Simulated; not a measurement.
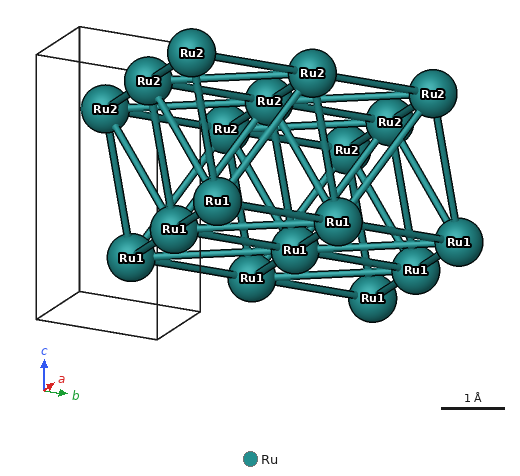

**Figure 1.** The input geometry of run 1 (ball-and-stick view of the cell of the calculation, repeated 3 × 3 × 1, seen at an oblique angle; atoms are numbered from 1 in the order of the input). Near neighbours in the crystal (not all of them lie inside the picture): Ru has 12 Ru at 2.65 to 2.71 Å.

# What a change does: single-point calculation on Ru

System: Ru (P6₃/mmc, 2 atoms in the cell).
Method of run 1: DFT PBEsol, scalar-relativistic, plane waves, PAW, no spin polarisation.

The structure derives from an entry of the Crystallography Open Database. Text and figures count atoms from 1; the logs count them from 0 in places.

The input, run 1:
```yaml
crystal:
  lattice:
    - [2.7058, 0.0, 0.0]
    - [-1.3529, 2.3432915376, 0.0]
    - [0.0, 0.0, 4.2819]
  atoms:
    - { symbol: Ru, position: [0.3333333333, 0.6666666667, 0.25] }
    - { symbol: Ru, position: [0.6666666667, 0.3333333333, 0.75] }
basis:
  ecutwfc: 420
kpoints:
  mp_grid: { grid: [18, 18, 10] }
hamiltonian:
  xc: pbesol
scf:
  occupations: { method: gaussian, width: 0.1 }
output:
  forces: true
  stress: true
  eigenvalues: true
  populations: true
```

Command:
```bash
dft run input.yaml --threads 1 --pin off --max-ram 2560MiB --backend cpu --events-out ev --progress --plain --runs-dir out
```

Hardware: 1 thread of Arm Neoverse N1, 24 GiB of memory available, shared host.

Output, shortened to warnings, some set-up lines, iterations and results (run 1):
```
Basis set: ecut = 420 eV, 537 PW (Γ), exchange–correlation on 40×40×60 points (8 copies of the dense FFT grid, shifted against one another)
Symmetry: 24 space group operations
k-points: 222 of 3240
Initial density: superposition of atomic densities (neutral atoms: chi_scale 0, normalization atom), corrected by the library's trained network
[...]
SCF iter   1: F=—  HF=-11633.004442 eV  |F-HF|=—  |Δ(HF+E_count)|=         —  Δρ=1.05e-2  dr2=1.84e-2  ethr=1.77e-3  ⟨swp⟩=5.0  Hψ=17134  notcnv=0
SCF iter   2: F=—  HF=-11633.001868 eV  |F-HF|=—  |Δ(HF+E_count)|=   2.57e-3  Δρ=5.49e-3  dr2=4.63e-3  ethr=5.76e-5  ⟨swp⟩=2.8  Hψ=8122  notcnv=0
SCF iter   3: F=—  HF=-11633.001071 eV  |F-HF|=—  |Δ(HF+E_count)|=   7.97e-4  Δρ=3.54e-4  dr2=1.02e-5  ethr=1.45e-5  ⟨swp⟩=2.0  Hψ=6189  notcnv=0
SCF iter   4: F=—  HF=-11633.001064 eV  |F-HF|=—  |Δ(HF+E_count)|=   6.97e-6  Δρ=8.62e-5  dr2=1.19e-6  ethr=3.19e-8  ⟨swp⟩=2.0  Hψ=7972  notcnv=0
SCF iter   5: F=-11633.001064 eV  HF=-11633.001064 eV  |F-HF|=2.35e-8  |Δ(HF+E_count)|=   2.11e-7  Δρ=1.90e-5  dr2=4.05e-8  ethr=3.70e-9  ⟨swp⟩=2.0  Hψ=7346  notcnv=0
SCF iter   6: F=-11633.001064 eV  HF=-11633.001064 eV  |F-HF|=9.46e-10  |Δ(HF+E_count)|=   1.28e-8  Δρ=4.01e-6  dr2=2.37e-9  ethr=1.27e-10  ⟨swp⟩=3.1  Hψ=17310  notcnv=0
SCF 1 converged in 6 iterations: F = -11633.001064 eV  dr2 = 2.37e-9
SCF converged after 6 iterations
Free energy (F): -11633.001064 eV
Harris-Foulkes:  -11633.001064 eV  (|F-HF|=9.46e-10)
Internal energy: -11632.992007 eV  (E = F + TS)
E sigma→0 (E₀):  -11632.996535 eV
Entropy (-TS):   -0.009057 eV (-4.529 meV/atom)
Fermi energy:    23.374991 eV
--- Per-component energies (eV) ---
  E_band       = -109.991350
  E_kinetic    = 1027.845827
  E_local      = -2515.732643  (includes V_loc(G=0)·N_el)
  E_nonlocal   = 689.209211
  E_hartree    = 805.342092
  E_xc         = -379.027832
  E_vxc        = -477.470051  (∫ρ·V_xc dr)
  E_paw        = -6798.679564  (= ΣΔE_a)
  E_vpaw       = -444.529943  (= ΣTr[D̂ρ^β])
  E_aug_tail   = -0.000419  (compensation charges beyond the density's cutoff)
  E_ewald      = -4462.455271
  E_core_change = 0.506592  (= ΣΔE_core)
  E_smearing   = -0.009057  (= −TS)
  E_closure    = 0.000000  (closes the sum)
  Σ components = -11633.001064   (vs F -11633.001064, Δ=0.00e0)
--- Forces (eV/Å), atoms counted from 1 ---
  atom   1  Ru     0.00000000    -0.00000000     0.00000000
  atom   2  Ru     0.00000000     0.00000000    -0.00000000
  max |Σ_I F_I| component: 0.00e0 eV/Å
--- Stress (GPa, compression-positive) ---
       -6.070220      -0.000000      -0.000000
        0.000000      -6.070220      -0.000000
       -0.000000      -0.000000      -6.874218
  P = ⅓ Tr σ = -6.3382 GPa (-63.382 kbar)
--- Löwdin populations: 2 sites ---
  site symbol       q [e]
     0     Ru     15.9067
     1     Ru     15.9067
  spilling = 0.005830 (of n_electrons = 32.000000)
```

Run 2 used a changed input.

The two runs side by side:

| quantity | run 1 | run 2 |
| --- | --- | --- |
| outcome | converged | converged |
| free energy per atom (eV) | −5816.5005 | −5816.4655 |
| energy per atom, smearing taken to zero (eV) | −5816.4983 | −5816.4615 |
| gap on the mesh (eV) | 0.00 | 0.00 |
| pressure (GPa) | −6.34 | −5.49 |
| largest force (eV/Å) | 0.000 | 0.000 |
| SCF iterations | 6 | 6 |
| irreducible k-points | 222 | 21 |
| plane waves at Γ | 537 | 537 |
| wall time (shared host) | 10 s | 1.2 s |

What was changed in the input?

The change (lines with − go, lines with + come):
```diff
-  mp_grid: { grid: [18, 18, 10] }
+  mp_grid: { grid: [6, 6, 4] }
-  populations: true
```

The free energy of run 2 is 35.0 meV per atom higher, which measures how much it depends on this numerical setting. The pressure goes from −6.34 to −5.49 GPa. The number of SCF iterations is the same. The irreducible k-points go from 222 to 21.

Output, shortened to warnings, some set-up lines, iterations and results (run 2):
```
Basis set: ecut = 420 eV, 537 PW (Γ), exchange–correlation on 40×40×60 points (8 copies of the dense FFT grid, shifted against one another)
Symmetry: 24 space group operations
k-points: 21 of 144
Initial density: superposition of atomic densities (neutral atoms: chi_scale 0, normalization atom), corrected by the library's trained network
[...]
SCF iter   1: F=—  HF=-11632.934337 eV  |F-HF|=—  |Δ(HF+E_count)|=         —  Δρ=1.07e-2  dr2=1.78e-2  ethr=1.77e-3  ⟨swp⟩=5.0  Hψ=1623  notcnv=0
SCF iter   2: F=—  HF=-11632.931796 eV  |F-HF|=—  |Δ(HF+E_count)|=   2.54e-3  Δρ=5.53e-3  dr2=4.43e-3  ethr=5.55e-5  ⟨swp⟩=2.9  Hψ=788  notcnv=0
SCF iter   3: F=—  HF=-11632.931013 eV  |F-HF|=—  |Δ(HF+E_count)|=   7.84e-4  Δρ=3.72e-4  dr2=1.23e-5  ethr=1.38e-5  ⟨swp⟩=2.0  Hψ=587  notcnv=0
SCF iter   4: F=—  HF=-11632.931003 eV  |F-HF|=—  |Δ(HF+E_count)|=   9.36e-6  Δρ=9.94e-5  dr2=1.48e-6  ethr=3.84e-8  ⟨swp⟩=2.0  Hψ=755  notcnv=0
SCF iter   5: F=-11632.931003 eV  HF=-11632.931003 eV  |F-HF|=5.74e-8  |Δ(HF+E_count)|=   2.42e-7  Δρ=2.69e-5  dr2=8.65e-8  ethr=4.63e-9  ⟨swp⟩=2.1  Hψ=711  notcnv=0
SCF iter   6: F=-11632.931003 eV  HF=-11632.931003 eV  |F-HF|=1.82e-11  |Δ(HF+E_count)|=   3.31e-8  Δρ=4.78e-6  dr2=2.69e-9  ethr=2.70e-10  ⟨swp⟩=3.0  Hψ=1690  notcnv=0
SCF 1 converged in 6 iterations: F = -11632.931003 eV  dr2 = 2.69e-9
SCF converged after 6 iterations
Free energy (F): -11632.931003 eV
Harris-Foulkes:  -11632.931003 eV  (|F-HF|=1.82e-11)
Internal energy: -11632.915064 eV  (E = F + TS)
E sigma→0 (E₀):  -11632.923033 eV
Entropy (-TS):   -0.015939 eV (-7.970 meV/atom)
Fermi energy:    23.626320 eV
--- Per-component energies (eV) ---
  E_band       = -109.890467
  E_kinetic    = 1027.886477
  E_local      = -2515.808178  (includes V_loc(G=0)·N_el)
  E_nonlocal   = 689.313150
  E_hartree    = 805.381206
  E_xc         = -379.026427
  E_vxc        = -477.467742  (∫ρ·V_xc dr)
  E_paw        = -6798.712194  (= ΣΔE_a)
  E_vpaw       = -444.578910  (= ΣTr[D̂ρ^β])
  E_aug_tail   = -0.000419  (compensation charges beyond the density's cutoff)
  E_ewald      = -4462.455271
  E_core_change = 0.506592  (= ΣΔE_core)
  E_smearing   = -0.015939  (= −TS)
  E_closure    = -0.000000  (closes the sum)
  Σ components = -11632.931003   (vs F -11632.931003, Δ=0.00e0)
--- Forces (eV/Å), atoms counted from 1 ---
  atom   1  Ru    -0.00000000    -0.00000000     0.00000000
  atom   2  Ru    -0.00000000     0.00000000    -0.00000000
  max |Σ_I F_I| component: 2.78e-17 eV/Å
--- Stress (GPa, compression-positive) ---
       -3.308769       0.000000      -0.000000
        0.000000      -3.308769      -0.000000
       -0.000000      -0.000000      -9.849560
  P = ⅓ Tr σ = -5.4890 GPa (-54.890 kbar)
```

For run 1: The cell is under a tension of 6.3 GPa at this level, so it is not at its volume of zero pressure.
